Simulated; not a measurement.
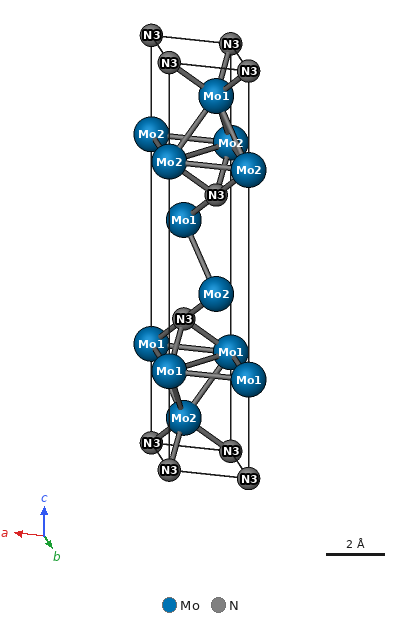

Fig. 1: The input geometry of run 1 (ball-and-stick view of the cell 3 times as large as that of the calculation, set on its symmetry axes, seen at an oblique angle; atoms are numbered from 1 in the order of the input). An atom can appear more than once, as a periodic image. Near neighbours in the periodic cell (some may lie outside the picture): Mo has 9 Mo at 2.82 to 2.88 Å and 3 N at 2.15 Å; N has 6 Mo at 2.15 Å.

## Mo2N: a changed input and its effect

System: Mo2N (R-3m, 3 atoms in the cell).
Method of run 1: DFT r2SCAN, scalar-relativistic, plane waves, PAW, no spin polarisation.

The structure derives from a Materials Project entry. Text and figures count atoms from 1; the logs count them from 0 in places.

**Input, run 1**
```yaml
crystal:
  lattice:
    - [1.4402851998, 0.8315490478, 4.9908339742]
    - [-1.4402851998, 0.8315490478, 4.9908339742]
    - [0.0, -1.6630980956, 4.9908339742]
  atoms:
    - { symbol: Mo, position: [0.2428328877, 0.2428328877, 0.2428328877] }
    - { symbol: Mo, position: [0.7571671123, 0.7571671123, 0.7571671123] }
    - { symbol: "N", position: [0.0, 0.0, 0.0] }
basis:
  ecutwfc: 500
kpoints:
  mp_grid: { grid: [24, 24, 24] }
hamiltonian:
  xc: r2scan
scf:
  occupations: { method: gaussian, width: 0.15 }
output:
  forces: true
  stress: true
  eigenvalues: true
```

Launched with:
```bash
dft run input.yaml --threads 1 --pin off --max-ram 2560MiB --backend cpu --events-out ev --progress --plain --runs-dir out
```

Hardware: 1 thread of Intel Xeon (Sapphire Rapids), 192 GiB of memory available, shared host.

**Output, shortened to warnings, some set-up lines, iterations and results (run 1)**
```
Basis set: ecut = 500 eV, 889 PW (Γ), FFT grids on a1−a3, a2−a3, a3, exchange–correlation on 96×96×160 points (64 copies of the dense FFT grid, shifted against one another)
Symmetry: 12 space group operations
k-points: 1313 of 13824
Initial density: superposition of atomic densities (neutral atoms: chi_scale 0, normalization atom), corrected by the library's trained network
[...]
SCF iter   1: F=—  HF=-10320.856507 eV  |F-HF|=—  |Δ(HF+E_count)|=         —  Δρ=1.39e-2  dr2=4.80e-2  dr2_τ=1.21e-1  ethr=1.77e-3  ⟨swp⟩=5.1  Hψ=119779  notcnv=0
SCF iter   2: F=—  HF=-10320.923545 eV  |F-HF|=—  |Δ(HF+E_count)|=   6.70e-2  Δρ=8.46e-3  dr2=1.60e-2  dr2_τ=1.32e-3  ethr=1.45e-4  ⟨swp⟩=2.5  Hψ=51490  notcnv=0
SCF iter   3: F=—  HF=-10320.927770 eV  |F-HF|=—  |Δ(HF+E_count)|=   4.22e-3  Δρ=3.28e-3  dr2=5.09e-3  dr2_τ=8.75e-4  ethr=4.86e-5  ⟨swp⟩=2.0  Hψ=38781  notcnv=0
SCF iter   4: F=—  HF=-10320.927802 eV  |F-HF|=—  |Δ(HF+E_count)|=   3.27e-5  Δρ=8.49e-4  dr2=5.60e-4  dr2_τ=1.72e-5  ethr=1.54e-5  ⟨swp⟩=2.3  Hψ=35831  notcnv=0
SCF iter   5: F=—  HF=-10320.927756 eV  |F-HF|=—  |Δ(HF+E_count)|=   4.61e-5  Δρ=2.65e-4  dr2=2.77e-5  dr2_τ=1.43e-6  ethr=1.70e-6  ⟨swp⟩=2.0  Hψ=36172  notcnv=0
SCF iter   6: F=—  HF=-10320.927756 eV  |F-HF|=—  |Δ(HF+E_count)|=   3.22e-7  Δρ=5.39e-5  dr2=9.95e-7  dr2_τ=5.49e-8  ethr=8.39e-8  ⟨swp⟩=2.0  Hψ=38828  notcnv=0  defer=16
SCF iter   7: F=-10320.927756 eV  HF=-10320.927756 eV  |F-HF|=1.09e-8  |Δ(HF+E_count)|=   4.39e-7  Δρ=1.10e-5  dr2=3.59e-8  dr2_τ=1.57e-9  ethr=3.03e-10  ⟨swp⟩=3.4  Hψ=116392 …
SCF 1 converged in 7 iterations: F = -10320.927756 eV  dr2 = 3.59e-8
SCF converged after 7 iterations
Free energy (F): -10320.927756 eV
Harris-Foulkes:  -10320.927756 eV  (|F-HF|=1.09e-8)
Internal energy: -10320.909982 eV  (E = F + TS)
E sigma→0 (E₀):  -10320.918869 eV
Entropy (-TS):   -0.017774 eV (-5.925 meV/atom)
Fermi energy:    20.790154 eV
--- Per-component energies (eV) ---
  E_band       = -102.686407
  E_kinetic    = 1013.492500
  E_local      = -1665.085092  (includes V_loc(G=0)·N_el)
  E_nonlocal   = 329.221953
  E_hartree    = 543.331804
  E_xc         = -417.366875
  E_vxc        = -597.516565  (∫ρ·V_xc dr)
  E_paw        = -6562.870863  (= ΣΔE_a)
  E_vpaw       = -307.922957  (= ΣTr[D̂ρ^β])
  E_aug_tail   = 0.000021  (compensation charges beyond the density's cutoff)
  E_vtau       = 38.460242  (kinetic-family band-sum trace: ∫τ·v_τ [+ j·A + Jᵃ·Aᵃ] dr)
  E_ewald      = -3561.161457
  E_core_change = -0.471972  (= ΣΔE_core)
  E_smearing   = -0.017774  (= −TS)
  E_closure    = -0.000000  (closes the sum)
  Σ components = -10320.927756   (vs F -10320.927756, Δ=0.00e0)
--- Forces (eV/Å), atoms counted from 1 ---
  atom   1  Mo     0.00000000    -0.00000000    -0.00371790
  atom   2  Mo     0.00000000     0.00000000     0.00371790
  atom   3  N     -0.00000000     0.00000000    -0.00000000
  max |Σ_I F_I| component: 4.21e-30 eV/Å
--- Stress (GPa, compression-positive) ---
        0.005556       0.000000       0.000000
        0.000000       0.005556      -0.000000
        0.000000      -0.000000       0.010982
  P = ⅓ Tr σ = 0.0074 GPa (0.074 kbar)
```

The input of run 2 differs as follows (lines with − go, lines with + come):
```diff
-  mp_grid: { grid: [24, 24, 24] }
+  mp_grid: { grid: [18, 18, 18] }
+  write_density: true
+  write_potential: true
+  elf: true
+  volumetric_format: npy
```

What does this change do to the results?

The free energy of run 2 is 0.19 meV per atom higher, which measures how much it depends on this numerical setting. The number of SCF iterations is the same. The irreducible k-points go from 1313 to 580. On the same kind of shared host run 2 took about 0.61 times as long.

**Output, shortened to warnings, some set-up lines, iterations and results (run 2)**
```
Basis set: ecut = 500 eV, 889 PW (Γ), FFT grids on a1−a2, a2, −a2+a3, exchange–correlation on 96×160×96 points (64 copies of the dense FFT grid, shifted against one another)
Symmetry: 12 space group operations
k-points: 580 of 5832
Initial density: superposition of atomic densities (neutral atoms: chi_scale 0, normalization atom), corrected by the library's trained network
[...]
SCF iter   1: F=—  HF=-10320.855924 eV  |F-HF|=—  |Δ(HF+E_count)|=         —  Δρ=1.39e-2  dr2=4.79e-2  dr2_τ=1.21e-1  ethr=1.77e-3  ⟨swp⟩=5.1  Hψ=52941  notcnv=0
SCF iter   2: F=—  HF=-10320.922963 eV  |F-HF|=—  |Δ(HF+E_count)|=   6.70e-2  Δρ=8.47e-3  dr2=1.60e-2  dr2_τ=1.32e-3  ethr=1.45e-4  ⟨swp⟩=2.5  Hψ=22869  notcnv=0
SCF iter   3: F=—  HF=-10320.927197 eV  |F-HF|=—  |Δ(HF+E_count)|=   4.23e-3  Δρ=3.29e-3  dr2=5.09e-3  dr2_τ=8.78e-4  ethr=4.85e-5  ⟨swp⟩=2.0  Hψ=17137  notcnv=0
SCF iter   4: F=—  HF=-10320.927232 eV  |F-HF|=—  |Δ(HF+E_count)|=   3.48e-5  Δρ=8.52e-4  dr2=5.61e-4  dr2_τ=1.72e-5  ethr=1.54e-5  ⟨swp⟩=2.3  Hψ=15851  notcnv=0
SCF iter   5: F=—  HF=-10320.927186 eV  |F-HF|=—  |Δ(HF+E_count)|=   4.58e-5  Δρ=2.67e-4  dr2=2.78e-5  dr2_τ=1.46e-6  ethr=1.70e-6  ⟨swp⟩=2.0  Hψ=16009  notcnv=0
SCF iter   6: F=—  HF=-10320.927186 eV  |F-HF|=—  |Δ(HF+E_count)|=   7.33e-8  Δρ=5.41e-5  dr2=1.01e-6  dr2_τ=5.51e-8  ethr=8.42e-8  ⟨swp⟩=2.0  Hψ=17166  notcnv=0  defer=6
SCF iter   7: F=-10320.927186 eV  HF=-10320.927186 eV  |F-HF|=1.05e-8  |Δ(HF+E_count)|=   4.39e-7  Δρ=1.11e-5  dr2=3.64e-8  dr2_τ=1.56e-9  ethr=3.03e-10  ⟨swp⟩=6.9  Hψ=79675  …
SCF 1 converged in 7 iterations: F = -10320.927186 eV  dr2 = 3.64e-8
SCF converged after 7 iterations
Free energy (F): -10320.927186 eV
Harris-Foulkes:  -10320.927186 eV  (|F-HF|=1.05e-8)
Internal energy: -10320.908325 eV  (E = F + TS)
E sigma→0 (E₀):  -10320.917755 eV
Entropy (-TS):   -0.018862 eV (-6.287 meV/atom)
Fermi energy:    20.786829 eV
--- Per-component energies (eV) ---
  E_band       = -102.682553
  E_kinetic    = 1013.494003
  E_local      = -1665.088276  (includes V_loc(G=0)·N_el)
  E_nonlocal   = 329.223020
  E_hartree    = 543.334159
  E_xc         = -417.366536
  E_vxc        = -597.516370  (∫ρ·V_xc dr)
  E_paw        = -6562.871286  (= ΣΔE_a)
  E_vpaw       = -307.923510  (= ΣTr[D̂ρ^β])
  E_aug_tail   = 0.000021  (compensation charges beyond the density's cutoff)
  E_vtau       = 38.460396  (kinetic-family band-sum trace: ∫τ·v_τ [+ j·A + Jᵃ·Aᵃ] dr)
  E_ewald      = -3561.161457
  E_core_change = -0.471972  (= ΣΔE_core)
  E_smearing   = -0.018862  (= −TS)
  E_closure    = 0.000000  (closes the sum)
  Σ components = -10320.927186   (vs F -10320.927186, Δ=0.00e0)
--- Forces (eV/Å), atoms counted from 1 ---
  atom   1  Mo     0.00000000    -0.00000000     0.00047025
  atom   2  Mo     0.00000000     0.00000000    -0.00047025
  atom   3  N      0.00000000     0.00000000     0.00000000
  max |Σ_I F_I| component: 5.42e-20 eV/Å
--- Stress (GPa, compression-positive) ---
        0.016798       0.000000       0.000000
        0.000000       0.016798      -0.000000
        0.000000      -0.000000       0.011044
  P = ⅓ Tr σ = 0.0149 GPa (0.149 kbar)
```

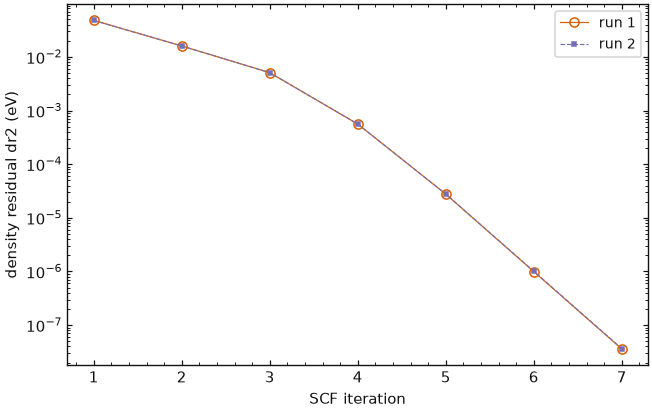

Fig. 2: Convergence of the two runs: density residual dr2 against the SCF iteration. Run 1 takes 7 iterations in all, and run 2 takes 7.

**The two runs side by side**

| quantity | run 1 | run 2 |
| --- | --- | --- |
| outcome | converged | converged |
| free energy per atom (eV) | −3440.3093 | −3440.3091 |
| energy per atom, smearing taken to zero (eV) | −3440.3063 | −3440.3059 |
| gap on the mesh (eV) | 0.00 | 0.00 |
| pressure (GPa) | 0.01 | 0.01 |
| largest force (eV/Å) | 0.004 | 0.000 |
| SCF iterations | 7 | 7 |
| irreducible k-points | 1313 | 580 |
| plane waves at Γ | 889 | 889 |
| wall time (shared host) | 81 s | 49 s |

For both runs: The cell holds an odd number of electrons but the run has no spin polarisation.
